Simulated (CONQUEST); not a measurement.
**LuBi: single-point calculation at one volume of an equation of state**

LuBi (Fm-3m, 4 atoms in the cell), computed with Kohn-Sham DFT of a periodic cell, PBE, PseudoDojo NC PBE, no spin polarisation (CONQUEST 1.3).

The structure derives from a Materials Project entry. It belongs to a series of runs on one base structure; here: volume scaled by 1.0.

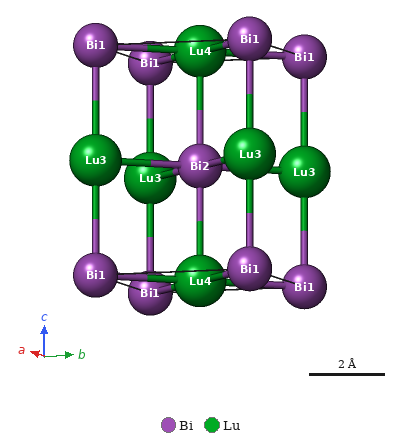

The structure as given in the input (ball-and-stick view of the cell of the calculation, seen at an oblique angle; atoms are numbered from 1 in the order of the input).

## Results in brief

| quantity | value |
| --- | --- |
| outcome | converged |
| space group (tolerance 0.01 Å) | Fm-3m (225) |
| electrons treated | 52 |
| free energy | −7012.7701 eV |
| Fermi energy | −4.804 eV |
| gap on the k-point mesh | none (metallic) |
| pressure | 0.50 GPa |
| largest force (length of the vector) | under 0.001 eV/Å |
| hardware | 1 thread of Intel Xeon (Granite Rapids), 64 GiB of memory available, shared host |
| wall time | 66 s |
| peak memory | 1.3 GiB |

## Notes

Spin–orbit coupling is left out, which matters for Bi.

## The input
```
IO.Title LuBi
IO.Coordinates coords.dat
IO.FractionalAtomicCoords T
IO.Iprint 2
IO.Iprint_init 1
General.NumberOfSpecies 2
General.PseudopotentialType hamann
AtomMove.TypeOfRun static
AtomMove.FullStress T
Grid.PointsAlongX 48
Grid.PointsAlongY 48
Grid.PointsAlongZ 60
DM.SolutionMethod diagon
Diag.MPMesh T
Diag.GammaCentred T
Diag.MPMeshX 6
Diag.MPMeshY 6
Diag.MPMeshZ 5
Diag.kT 0.00183747
minE.SCTolerance 1e-6
SC.MaxIters 100
IO.AtomChargeOutput T
%block ChemicalSpeciesLabel
1 208.980 Bi
2 174.970 Lu
%endblock
```

Launched with:
```bash
OMP_NUM_THREADS=1 Conquest
```

## The program's output
```
Simulation cell dimensions:     8.2899 a0 x     8.2899 a0 x    11.7237 a0

      Atomic coordinates (a0)
         Atom         X         Y         Z  Species
            1    0.0000    0.0000    0.0000        1
            2    4.1450    4.1450    5.8619        1
            3    0.0000    0.0000    5.8619        2
            4    4.1450    4.1450    0.0000        2

         Monkhorst-Pack mesh:   6 x   6 x   5 gamma-centred
        This calculation includes non-local pseudopotentials,
         with a maximum core radius of      9.02684318

    Job title: LuBi
    Job to be run: static calculation

    Ground state search:
      Support functions represented with PAO basis
      1:1 PAO to SF mapping
      Non-spin-polarised electrons
      Solving for the K matrix using diagonalisation
      Using Fermi-Dirac smearing

    Integration grid size:     48 x   48 x   60

    Integration grid spacing:  0.173 a0 x 0.173 a0 x 0.195 a0

    Number of species:  2
    --------------------------------------------------------
    |   #  mass (au)  Charge (e)  SF Rad (a0)  NSF  Label  |
    --------------------------------------------------------
    |   1    208.980      15.000        7.816   18  Bi     |
    |   2    174.970      11.000        9.379   19  Lu     |
    --------------------------------------------------------
          SCF tolerance:                 0.00000100
          SCF iterations:               100

    The functional used will be GGA PBE96

           radial cut-off to be used is taken to be max PAO cut-off radius for this species:    7.450315

           greatest ang. mom. for making density from PAOs:  2

           radial cut-off to be used is taken to be max PAO cut-off radius for this species:    9.026843

           greatest ang. mom. for making density from PAOs:  2
    Minimum blocs/proc is     2160. Maximum blocs/proc is     2160
    set_atom_dens: In set_atomic_density, electrons :      52.000000000000
 matrix_size & matrix_size_padH =           74          74

    Screened ion int: energy:    -184.415023424525 Ha

    new_SC_potl: Starting.  Tolerance:  0.10000E-05

    PulayMixSC: Starting Pulay mixing, A_up =  0.500 A_dn =  0.500
    PulayMixSC: Spin non-polarised calculation.
          Harris-Foulkes Energy            :      -257.729705997479414 Ha
          GroundState Energy (E-(1/2)TS)   :      -257.729764469324152 Ha
          Free Energy (E-TS)               :      -257.729822941168891 Ha
          DFT Total Energy                 :      -257.700560794618696 Ha
          Total number of electrons        :        52.000000000000583
    PulayMixSC: Pulay iteration     1 residual:              0.14779E-02
          Harris-Foulkes Energy            :      -257.714574883404794 Ha
          GroundState Energy (E-(1/2)TS)   :      -257.714658117729527 Ha
          Free Energy (E-TS)               :      -257.714741352054261 Ha
          DFT Total Energy                 :      -257.713903615926540 Ha
          Total number of electrons        :        52.000047400491745
    PulayMixSC: Pulay iteration     2 residual:              0.50294E-03
          Harris-Foulkes Energy            :      -257.714308490696283 Ha
          GroundState Energy (E-(1/2)TS)   :      -257.714385484502145 Ha
          Free Energy (E-TS)               :      -257.714462478307951 Ha
          DFT Total Energy                 :      -257.714369310046209 Ha
          Total number of electrons        :        52.000078767037465
    PulayMixSC: Pulay iteration     3 residual:              0.17585E-03
          Harris-Foulkes Energy            :      -257.714385329629749 Ha
          GroundState Energy (E-(1/2)TS)   :      -257.714463691007779 Ha
          Free Energy (E-TS)               :      -257.714542052385809 Ha
          DFT Total Energy                 :      -257.714389659744199 Ha
          Total number of electrons        :        52.000093408782298
    PulayMixSC: Pulay iteration     4 residual:              0.55414E-04
          Harris-Foulkes Energy            :      -257.714393277632780 Ha
          GroundState Energy (E-(1/2)TS)   :      -257.714470902283836 Ha
          Free Energy (E-TS)               :      -257.714548526934891 Ha
          DFT Total Energy                 :      -257.714393172681412 Ha
          Total number of electrons        :        52.000099014745707
    PulayMixSC: Pulay iteration     5 residual:              0.29205E-05
          Harris-Foulkes Energy            :      -257.714393224594232 Ha
          GroundState Energy (E-(1/2)TS)   :      -257.714470912985291 Ha
          Free Energy (E-TS)               :      -257.714548601376350 Ha
          DFT Total Energy                 :      -257.714393204793566 Ha
          Total number of electrons        :        52.000098944104600
    PulayMixSC: Pulay iteration     6 residual:              0.91328E-06
    PulayMixSC: Reached SCF tolerance of  0.91328E-06 after      6 iterations
      | Number of electrons      =        52.000099
      |* band energy as 2Tr[K.H] =       -48.485816021002208 Ha
      |  screened ion-ion energy =      -184.415023424524918 Ha
      |  Ha correction           =         0.709597176605223 Ha
      |  XC correction           =       -25.523119352749930 Ha
      | GS Energy as E-(1/2)TS   =      -257.714470912985291 Ha
      | Free Energy as E-TS      =      -257.714548601376350 Ha
      |* Harris-Foulkes energy   =      -257.714393224594232 Ha
      |* DFT total energy        =      -257.714393204793566 Ha
      |  estimated accuracy      =        -0.000000019800666 Ha

    force: Forces on atoms (Ha/a0)
    force:  Atom   X              Y              Z
    force:     1   0.0000000000   0.0000000000  -0.0000000000
    force:     2   0.0000000000   0.0000000000  -0.0000000000
    force:     3   0.0000000000   0.0000000000   0.0000000000
    force:     4  -0.0000000000  -0.0000000000   0.0000000000

    force: Maximum force :        0.00000000(Ha/a0) on atom         4 in z direction
    force: Force Residual:        0.00000000 Ha/a0
    force: Total stress:         -0.81550088     0.00000000     0.00000000 GPa
                             0.00000000    -0.81550088     0.00000000
                             0.00000000     0.00000000     0.13549039
    force: Average pressure:      0.49850379 GPa

    force: Finished force
    get_E_and_F: Change in energy during last step of electronic optimisation:  0.53039E-07

    BIBLIOGRAPHY: Please consider citing the following references in the conquest.bib file

    CONQUEST:         Bowler2002pt, Miyazaki2004, Nakata2020
    Basis:            Bowler2019
    DM:               Bowler:2006xr
    Pseudopotentials: Hamann2013, Bowler2019
    XC functional:    Perdew1996
```

## File coords.dat
```
    8.2899333089     0.0000000000     0.0000000000
    0.0000000000     8.2899333089     0.0000000000
    0.0000000000     0.0000000000    11.7237361156
4
  0.0000000000   0.0000000000   0.0000000000 1 T T T
  0.5000000000   0.5000000000   0.5000000000 1 T T T
  0.0000000000   0.0000000000   0.5000000000 2 T T T
  0.5000000000   0.5000000000   0.0000000000 2 T T T
```

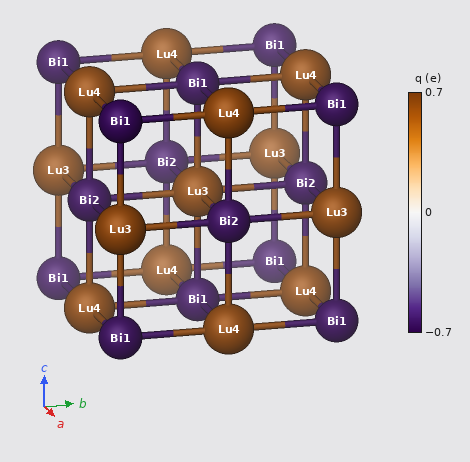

Mulliken charges, as the colour of each atom (ball-and-stick view of the cell 2 times as large as that of the calculation, set on its symmetry axes, seen slightly off an axis; atoms are numbered from 1 in the order of the input). By element: Bi −0.67 and Lu +0.67 e.
